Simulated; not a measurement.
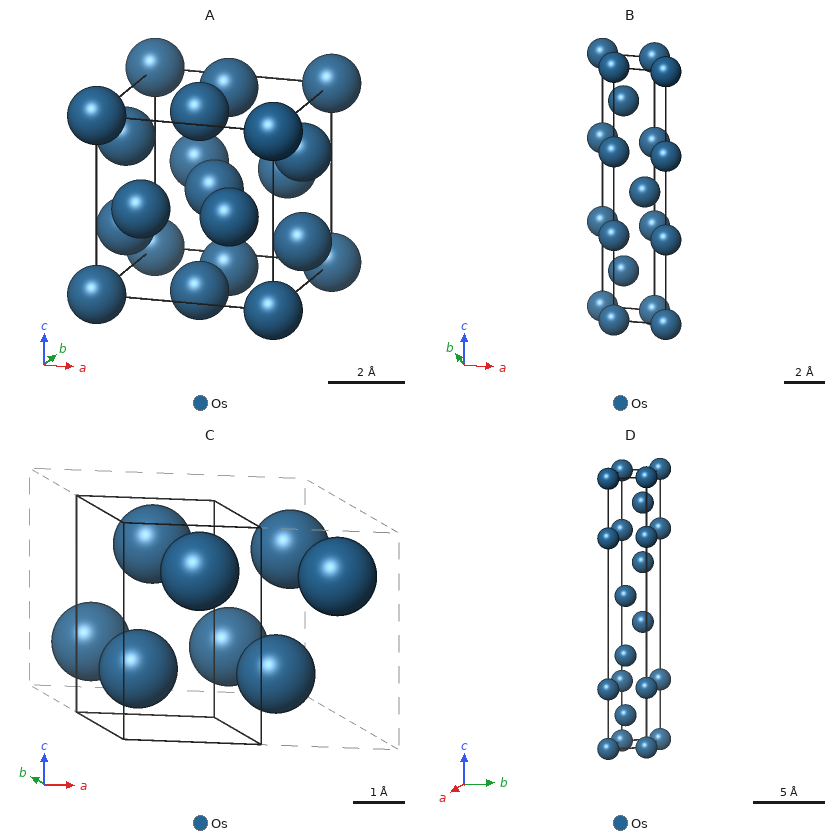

Four structures of Os, each relaxed to rest (conventional cells in solid outline, small ones repeated, each panel with its own scale). Method: DFT PBE, scalar-relativistic, plane waves, PAW, without spin polarisation.

Give the type and space group of each panel.

A: β-tungsten (A15) type, Pm-3n; B: 6 atoms a cell on a primitive hexagonal lattice, P-6m2; C: hexagonal close-packed (Mg type), P6_3/mmc; D: α-samarium (9R) type, R-3m.

Which of these is lowest in energy, and how far above it do the others lie?

C, then D (+51 meV/atom), B (+61 meV/atom) and A (+631 meV/atom), energies at zero smearing.

Collect the results in a table.

| panel | structure | E − E(lowest) (meV/atom) | volume (Å³/atom) | gap (eV) |
| --- | --- | --- | --- | --- |
| C | P6_3/mmc | 0 | 14.3 | metal |
| D | R-3m | 51 | 14.3 | metal |
| B | P-6m2 | 61 | 14.3 | metal |
| A | Pm-3n | 631 | 14.8 | metal |

Some of these may be structure types tried for this composition rather than known phases, and the most stable form need not be among them. Gaps are taken on the k-mesh, the band path or extra points of each run.

Time and hardware: 4 timed runs behind this (PBE cell relaxation; inputs of 3 to 8 atoms) took 33 s to 1.8 min of wall time each, on one thread of AMD EPYC 9R45 (Zen 5) or Intel Xeon 6975P-C (Granite Rapids), where recorded. Some hosts were shared, so the times are rough. The program was a development build.
